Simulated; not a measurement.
**Run report: Nb2O5, single-point calculation (part 1 of 2)**

Nb2O5 (C2/m, 42 atoms in the cell), computed with DFT PBE, scalar-relativistic, plane waves, PAW, no spin polarisation.

The structure derives from a Materials Project entry.

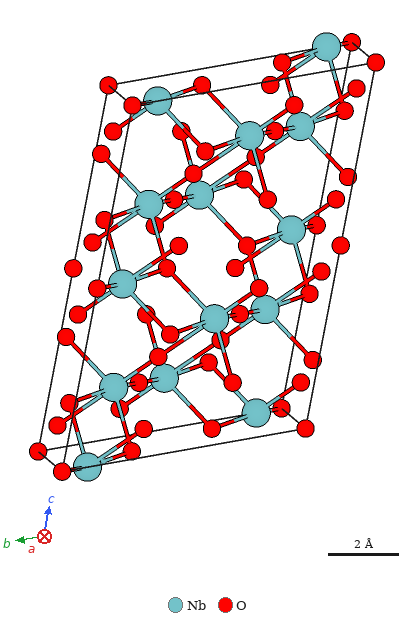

*The structure (ball-and-stick view of the cell of the calculation, seen at an oblique angle).*

Near neighbours in the crystal (not all of them lie inside the picture): Nb has 6 O at 1.80 to 2.22 Å; O has 2 Nb at 1.80 to 2.22 Å; O has 3 Nb at 2.01 to 2.21 Å.

Input
```yaml
crystal:
  lattice:
    - [-6.444901, -1.929412, -4.018187]
    - [6.562584, -1.929412, -4.018187]
    - [-0.117684, -7.717648, 8.036373]
  atoms:
    - { symbol: Nb, position: [0.835875, 0.542832, 0.155323] }
    - { symbol: Nb, position: [0.169207, 0.876166, 0.488657] }
    - { symbol: Nb, position: [0.502541, 0.209499, 0.32199] }
    - { symbol: Nb, position: [0.502541, 0.209499, 0.82199] }
    - { symbol: Nb, position: [0.835875, 0.542832, 0.655323] }
    - { symbol: Nb, position: [0.169207, 0.876166, 0.988657] }
    - { symbol: Nb, position: [0.830793, 0.123834, 0.011343] }
    - { symbol: Nb, position: [0.164125, 0.457168, 0.344677] }
    - { symbol: Nb, position: [0.497459, 0.790501, 0.17801] }
    - { symbol: Nb, position: [0.497459, 0.790501, 0.67801] }
    - { symbol: Nb, position: [0.830793, 0.123834, 0.511343] }
    - { symbol: Nb, position: [0.164125, 0.457168, 0.844677] }
    - { symbol: O, position: [0.98758, 0.689504, 0.080729] }
    - { symbol: O, position: [0.320914, 0.022837, 0.414062] }
    - { symbol: O, position: [0.654246, 0.356171, 0.247396] }
    - { symbol: O, position: [0.654246, 0.356171, 0.747396] }
    - { symbol: O, position: [0.98758, 0.689504, 0.580729] }
    - { symbol: O, position: [0.320914, 0.022837, 0.914062] }
    - { symbol: O, position: [0.679086, 0.977163, 0.085938] }
    - { symbol: O, position: [0.01242, 0.310496, 0.419271] }
    - { symbol: O, position: [0.345754, 0.643829, 0.252604] }
    - { symbol: O, position: [0.345754, 0.643829, 0.752604] }
    - { symbol: O, position: [0.679086, 0.977163, 0.585938] }
    - { symbol: O, position: [0.01242, 0.310496, 0.919271] }
    - { symbol: O, position: [0.0, 0.0, 0.0] }
    - { symbol: O, position: [0.333334, 0.333333, 0.333333] }
    - { symbol: O, position: [0.666666, 0.666667, 0.166667] }
    - { symbol: O, position: [0.666666, 0.666667, 0.666667] }
    - { symbol: O, position: [0.0, 0.0, 0.5] }
    - { symbol: O, position: [0.333334, 0.333333, 0.833333] }
    - { symbol: O, position: [0.313088, 0.683291, 0.000905] }
    - { symbol: O, position: [0.64642, 0.016625, 0.334239] }
    - { symbol: O, position: [0.979754, 0.349958, 0.167572] }
    - { symbol: O, position: [0.979754, 0.349958, 0.667572] }
    - { symbol: O, position: [0.313088, 0.683291, 0.500905] }
    - { symbol: O, position: [0.64642, 0.016625, 0.834239] }
    - { symbol: O, position: [0.35358, 0.983375, 0.165761] }
    - { symbol: O, position: [0.686912, 0.316709, 0.499095] }
    - { symbol: O, position: [0.020246, 0.650042, 0.332428] }
    - { symbol: O, position: [0.020246, 0.650042, 0.832428] }
    - { symbol: O, position: [0.35358, 0.983375, 0.665761] }
    - { symbol: O, position: [0.686912, 0.316709, 0.999095] }
basis:
  ecutwfc: 420
  fft_grid_basis: typed
kpoints:
  mp_grid: { grid: [2, 2, 1] }
hamiltonian:
  xc: pbe
  pseudopotentials: { kind: paw }
scf:
  occupations: { method: gaussian, width: 0.05 }
output:
  forces: true
  stress: false
  eigenvalues: true
  bader: false
  write_density: true
  volumetric_format: npy
```

Hardware: 4 threads of Arm Neoverse N1, 98 GiB of memory available, shared host.

Command:
```bash
dft run input.yaml --threads 4 --pin off --max-ram 10240MiB --backend cpu --events-out ev --progress --plain --runs-dir out
```

Output
```
Warning: the atoms were moved onto the symmetric positions of the space group found under crystal.symmetry.tolerance 1.0e-5 (fractional; no operation is sought that the atoms, as they stand in a round, miss by more than twice it, and no atom is moved by as much as it), and the run uses the moved positions. Before a round's move an operation carried an atom to 1.57e-5 Å from where it should land, the largest such distance. Atom 0 (counting from 0) moved farthest, by 7.84e-6 Å; the longest move in fractions of the cell, of whichever atom, is 0.08 of the tolerance, in 1 round. To run the atoms as typed, lower crystal.symmetry.tolerance until the operations that they miss are no longer found, or set crystal.symmetry.detect: false (a key that needs symmetry detection or time reversal refuses this as the deck is read). The positions used, in the order of the run's atom list: position: [0.8358743333333334, 0.5428323333333334, 0.15532333333333334]; position: [0.16920766666666667, 0.8761656666666666, 0.48865666666666663]; position: [0.502541, 0.209499, 0.32199]; position: [0.502541, 0.209499, 0.82199]; position: [0.8358743333333334, 0.5428323333333334, 0.6553233333333334]; position: [0.16920766666666667, 0.8761656666666666, 0.9886566666666666]; position: [0.8307923333333334, 0.12383433333333335, 0.011343333333333356]; position: [0.16412566666666667, 0.4571676666666667, 0.34467666666666663]; position: [0.497459, 0.790501, 0.17801]; position: [0.497459, 0.790501, 0.67801]; position: [0.8307923333333334, 0.12383433333333335, 0.5113433333333334]; position: [0.16412566666666667, 0.4571676666666667, 0.8446766666666666]; position: [0.98758, 0.689504, 0.080729]; position: [0.32091333333333333, 0.02283733333333335, 0.4140623333333333]; position: [0.6542466666666666, 0.3561706666666667, 0.24739566666666668]; position: [0.6542466666666666, 0.3561706666666667, 0.7473956666666667]; position: [0.98758, 0.689504, 0.580729]; position: [0.32091333333333333, 0.02283733333333335, 0.9140623333333333]; position: [0.6790866666666667, 0.9771626666666666, 0.08593766666666666]; position: [0.01242, 0.310496, 0.419271]; position: [0.34575333333333336, 0.6438293333333334, 0.2526043333333333]; position: [0.34575333333333336, 0.6438293333333334, 0.7526043333333333]; position: [0.6790866666666667, 0.9771626666666666, 0.5859376666666667]; position: [0.01242, 0.310496, 0.919271]; position: [0.0, 0.0, 0.0]; position: [0.33333333333333337, 0.33333333333333337, 0.33333333333333337]; position: [0.6666666666666666, 0.6666666666666666, 0.16666666666666666]; position: [0.6666666666666666, 0.6666666666666666, 0.6666666666666666]; position: [0.0, 0.0, 0.5]; position: [0.33333333333333337, 0.33333333333333337, 0.8333333333333334]; position: [0.31308733333333333, 0.6832913333333334, 0.000905333333333326]; position: [0.6464206666666666, 0.016624666666666666, 0.3342386666666667]; position: [0.979754, 0.349958, 0.167572]; position: [0.979754, 0.349958, 0.667572]; position: [0.31308733333333333, 0.6832913333333334, 0.5009053333333333]; position: [0.6464206666666666, 0.016624666666666666, 0.8342386666666667]; position: [0.3535793333333333, 0.9833753333333334, 0.16576133333333332]; position: [0.6869126666666666, 0.3167086666666667, 0.4990946666666667]; position: [0.020246, 0.650042, 0.332428]; position: [0.020246, 0.650042, 0.832428]; position: [0.3535793333333333, 0.9833753333333334, 0.6657613333333333]; position: [0.6869126666666666, 0.3167086666666667, 0.9990946666666667];
Engine: dft, aarch64-unknown-linux-gnu
Pseudopotentials: kind: paw
Pseudopotential: Nb, paw, valence charge 13, recommended cutoff 420 eV (normal), Nb.paw
Pseudopotential: O, paw, valence charge 6, recommended cutoff 420 eV (normal), O.paw
Functional definition: PBE
  parameter kappa = 0.804
  parameter beta = 0.06672455060314922
  exchange = pbe_x(kappa = kappa, mu = beta*pi^2/3)
  correlation = pbe_c(beta = beta)
Crystal: 42 atoms, lattice volume = 605.062 Å³
Basis set: ecut = 420 eV, 11793 PW (Γ), exchange–correlation on 108×108×150 points (8 copies of the dense FFT grid, shifted against one another)
Bands: 210, of which v1, the nominal top of the filled ones, is band 168 counted from 1 (167 counted from 0)
Symmetry: 12 space group operations
Space group: C2/m (ITA 12), of the structure as read, at distance tolerance 8.5e-5 Å
k-points: 4
Non-local potential: Nb, projectors of the file, l = 0: 3, l = 1: 2, l = 2: 2, l = 3: 1
Non-local potential: O, projectors of the file, l = 0: 2, l = 1: 2, l = 2: 1
PAW form: soft (Blöchl's): semilocal exchange-correlation on the pseudo side does not see the compensation charge
PAW one-centre angular grid: Nb, 590 points (default); XC on 64 Gauss nodes
PAW one-centre angular grid: O, 110 points (default); XC on 64 Gauss nodes
Initial density: superposition of atomic densities (neutral atoms: chi_scale 0, normalization atom), corrected by the library's trained network
Initial wavefunctions: pseudopotential atomic-orbital guess
Functional: x = pbe(κ = 0.804, μ = 0.2195149727645171), c = pbe(β = 0.06672455060314922)
SCF iter   1: F=—  HF=-71688.070566 eV  |F-HF|=—  |Δ(HF+E_count)|=         —  Δρ=3.98e-3  dr2=6.96e-2  ethr=1.77e-3  ⟨swp⟩=6.8  Hψ=3005  notcnv=0  defer=59
preconditioner: auto → Resta (q_TF=auto, 2.474 Å⁻¹)  ε∞=6.0  [insulator: Δε(μ)=2.171 eV  Ē_g=10.468 eV  σ=0.050 eV  W_gap=1.00  n_scr=152 (ndim 8)  ℏωp=23.4 eV  f_vac=0.166  D(μ)=0.00/eV (n_scr^D=0)  ε∞_Penn≈6.0]
SCF iter   2: F=—  HF=-71688.075259 eV  |F-HF|=—  |Δ(HF+E_count)|=   4.69e-3  Δρ=2.02e-3  dr2=1.43e-2  ethr=2.07e-5  ⟨swp⟩=2.0  Hψ=1366  notcnv=0  defer=63
SCF iter   3: F=—  HF=-71688.076936 eV  |F-HF|=—  |Δ(HF+E_count)|=   1.68e-3  Δρ=9.99e-4  dr2=3.13e-3  ethr=4.25e-6  ⟨swp⟩=2.0  Hψ=1062  notcnv=0  defer=10
automatic band count: iteration 3 solves 194 bands in place of 210: the levels show a gap, and the empty bands left out lie too high to hold charge; the band table lists the bands solved (type scf.n_extra_bands for more)
SCF iter   4: F=—  HF=-71688.078890 eV  |F-HF|=—  |Δ(HF+E_count)|=   1.95e-3  Δρ=4.73e-4  dr2=9.86e-4  ethr=9.33e-7  ⟨swp⟩=2.0  Hψ=1029  notcnv=0  defer=10
SCF iter   5: F=—  HF=-71688.079333 eV  |F-HF|=—  |Δ(HF+E_count)|=   4.43e-4  Δρ=1.41e-4  dr2=9.64e-5  ethr=2.93e-7  ⟨swp⟩=2.0  Hψ=1114  notcnv=0  defer=10
SCF iter   6: F=—  HF=-71688.080655 eV  |F-HF|=—  |Δ(HF+E_count)|=   1.32e-3  Δρ=3.35e-5  dr2=8.28e-6  ethr=2.87e-8  ⟨swp⟩=2.8  Hψ=1515  notcnv=0  defer=10
SCF iter   7: F=—  HF=-71688.080667 eV  |F-HF|=—  |Δ(HF+E_count)|=   1.18e-5  Δρ=2.46e-5  dr2=3.19e-6  ethr=2.46e-9  ⟨swp⟩=2.0  Hψ=1181  notcnv=0  defer=10
SCF iter   8: F=—  HF=-71688.080667 eV  |F-HF|=—  |Δ(HF+E_count)|=   2.35e-7  Δρ=5.66e-6  dr2=2.09e-7  ethr=9.50e-10  ⟨swp⟩=2.0  Hψ=1181  notcnv=0  defer=10
SCF iter   9: F=-71688.080667 eV  HF=-71688.080667 eV  |F-HF|=1.52e-8  |Δ(HF+E_count)|=   2.81e-7  Δρ=1.35e-6  dr2=1.31e-8  ethr=2.98e-11  ⟨swp⟩=8.2  Hψ=2999  notcnv=0
SCF 1 converged in 9 iterations: F = -71688.080667 eV  dr2 = 1.31e-8
  greatest PAW one-centre occupation: 0.999 electrons in one spin orbital (limit 2), on the Nb atom at site 11 (counted from 0), in its partial waves of l = 0
```

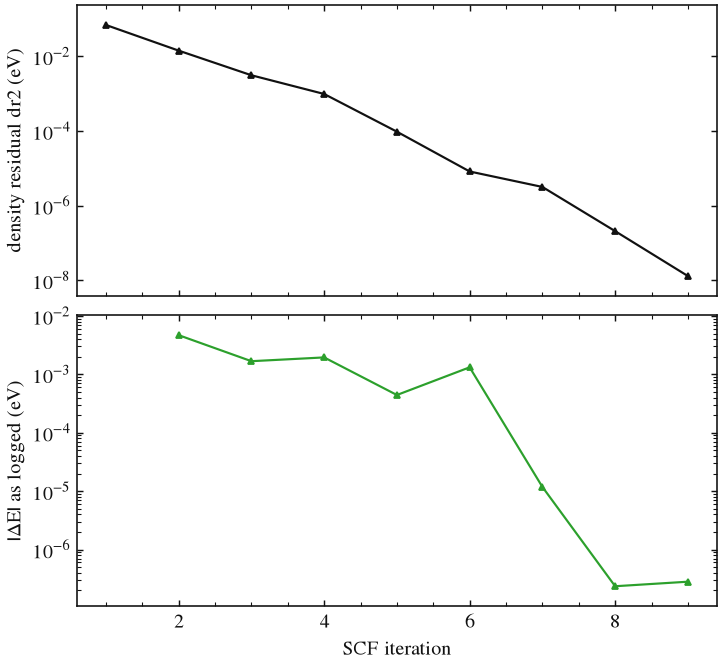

*Convergence of the self-consistent field: density residual dr2 and size of the energy change against the SCF iteration.*

The residual falls at every step.

```
SCF converged after 9 iterations
Free energy (F): -71688.080667 eV
Harris-Foulkes:  -71688.080667 eV  (|F-HF|=1.52e-8)
Internal energy: -71688.080667 eV  (E = F + TS)
E sigma→0 (E₀):  -71688.080667 eV
Fermi energy:    7.115014 eV
--- Per-component energies (eV) ---
  E_band       = -2995.778766
  E_kinetic    = 9942.819679
  E_local      = -28617.038786  (includes V_loc(G=0)·N_el)
  E_nonlocal   = 2813.601336
  E_hartree    = 10278.754554
  E_xc         = -4306.599750
  E_vxc        = -5359.057247  (∫ρ·V_xc dr)
  E_paw        = -41600.250021  (= ΣΔE_a)
  E_vpaw       = -2333.682710  (= ΣTr[D̂ρ^β])
  E_aug_tail   = 0.073279  (compensation charges beyond the density's cutoff)
  E_ewald      = -20199.440958
  E_smearing   = -0.000000  (= −TS)
  E_closure    = 0.000000  (closes the sum)
  Σ components = -71688.080667   (vs F -71688.080667, Δ=0.00e0)
--- Forces (eV/Å), atoms counted from 1 ---
  atom   1  Nb     0.07001445    -0.01208645    -0.36802409
  atom   2  Nb     0.07001445    -0.01208645    -0.36802409
  atom   3  Nb     0.07001445    -0.01208645    -0.36802409
  atom   4  Nb     0.07001445    -0.01208645    -0.36802409
  atom   5  Nb     0.07001445    -0.01208645    -0.36802409
  atom   6  Nb     0.07001445    -0.01208645    -0.36802409
  atom   7  Nb    -0.07001445     0.01208645     0.36802409
  atom   8  Nb    -0.07001445     0.01208645     0.36802409
  atom   9  Nb    -0.07001445     0.01208645     0.36802409
  atom  10  Nb    -0.07001445     0.01208645     0.36802409
  atom  11  Nb    -0.07001445     0.01208645     0.36802409
  atom  12  Nb    -0.07001445     0.01208645     0.36802409
  atom  13  O      0.06192014     0.00967959     0.54836849
  atom  14  O      0.06192014     0.00967959     0.54836849
  atom  15  O      0.06192014     0.00967959     0.54836849
  atom  16  O      0.06192014     0.00967959     0.54836849
  atom  17  O      0.06192014     0.00967959     0.54836849
  atom  18  O      0.06192014     0.00967959     0.54836849
  atom  19  O     -0.06192014    -0.00967959    -0.54836849
  atom  20  O     -0.06192014    -0.00967959    -0.54836849
  atom  21  O     -0.06192014    -0.00967959    -0.54836849
  atom  22  O     -0.06192014    -0.00967959    -0.54836849
  atom  23  O     -0.06192014    -0.00967959    -0.54836849
  atom  24  O     -0.06192014    -0.00967959    -0.54836849
  atom  25  O      0.00000000     0.00000000     0.00000000
  atom  26  O      0.00000000    -0.00000000    -0.00000000
  atom  27  O     -0.00000000     0.00000000    -0.00000000
  atom  28  O      0.00000000     0.00000000    -0.00000000
  atom  29  O      0.00000000     0.00000000     0.00000000
  atom  30  O     -0.00000000    -0.00000000    -0.00000000
  atom  31  O     -0.07754577    -0.00238156     0.02621710
  atom  32  O     -0.07754577    -0.00238156     0.02621710
  atom  33  O     -0.07754577    -0.00238156     0.02621710
  atom  34  O     -0.07754577    -0.00238156     0.02621710
  atom  35  O     -0.07754577    -0.00238156     0.02621710
  atom  36  O     -0.07754577    -0.00238156     0.02621710
  atom  37  O      0.07754577     0.00238156    -0.02621710
  atom  38  O      0.07754577     0.00238156    -0.02621710
  atom  39  O      0.07754577     0.00238156    -0.02621710
  atom  40  O      0.07754577     0.00238156    -0.02621710
  atom  41  O      0.07754577     0.00238156    -0.02621710
  atom  42  O      0.07754577     0.00238156    -0.02621710
  max |Σ_I F_I| component: 2.08e-17 eV/Å
--- Band table (eV) ---
```

The run behind this (42 atoms in its input) needed 16 s of wall time on 4 threads of Arm Neoverse N1. The machine was shared, and the program was a development build.
